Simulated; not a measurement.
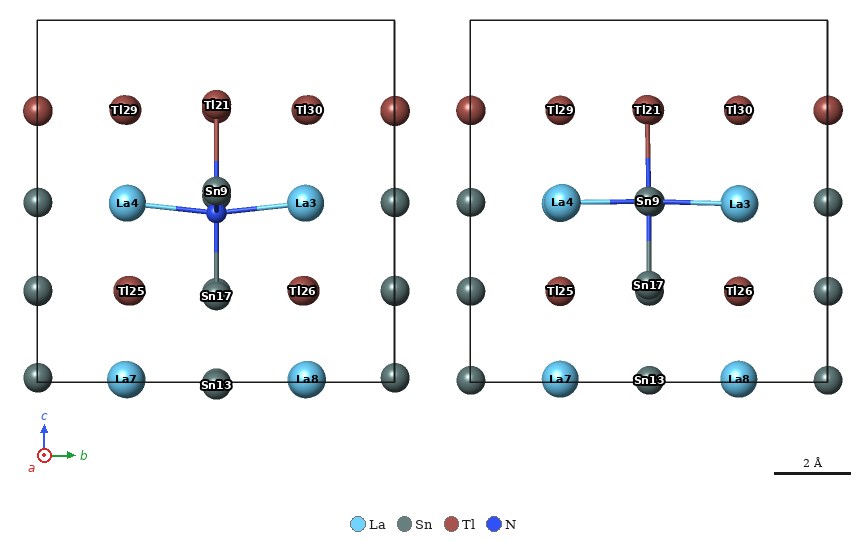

Two geometries of a defect cell of composition La$_{8}$Tl$_{12}$Sn$_{12}$N, drawn at one scale. One is the start of a relaxation, the other its converged end. The picture is a ball-and-stick view of the cell of the calculation (origin shifted), seen along the a axis.

Computed with an electronic-structure code, DFT PBEsol, scalar-relativistic, plane waves, PAW. (plane-wave cutoff 420 eV; k-point mesh 2 × 2 × 2; occupations gaussian; smearing width 0.05 eV; mesh shifted by (0.5, 0.5, 0.5); no spin polarisation; atoms relaxed in a fixed cell; force threshold 0.03 eV/Å; at most 40 steps)

Which geometry has the lower energy?

The left one is the relaxed one. Atoms near the defect were shaken at random by about 0.05 Å in each direction, so part of the fall in energy undoes that. Over 8 accepted moves (9 points after the start) the energy falls by 0.408 eV per cell of the calculation. Largest force component: 1.4 eV/Å at the start, 0.021 eV/Å at the end. The line search rejected the trial step at point 6 of the run, counted from 0. The largest move is that of the N atom, 0.31 Å roughly along −c. Largest moves by element: N 0.31 Å, Sn 0.29 Å, Tl 0.15 Å, La 0.09 Å. The cell stays as it was. Near-neighbour distances that change, for instance: N–Tl 2.440 → 2.880 Å, La–Sn 3.184 → 3.421 Å, La–Tl 3.344 → 3.535 Å, La–Sn 3.457 → 3.278 Å. Bond angles that change, for instance: Sn–N–Sn 179.0° → 155.5°, Sn–N–Sn 89.7° → 105.9°, Sn–N–Sn 89.9° → 98.6°.

Limits of the set-up: the cell has an odd number of electrons but was run without spin polarisation.

Cost: the PBEsol relaxation behind this (33 atoms in its input) needed 4.9 min (wall time) on 8 threads of Arm Neoverse V1, with a peak memory of 4 GiB. Launch command: `dft run input.yaml --threads 8 --pin off --max-ram 14336MiB --backend cpu --events-out ev --progress --plain --runs-dir out`. The host was shared with other jobs. The program was a development build.
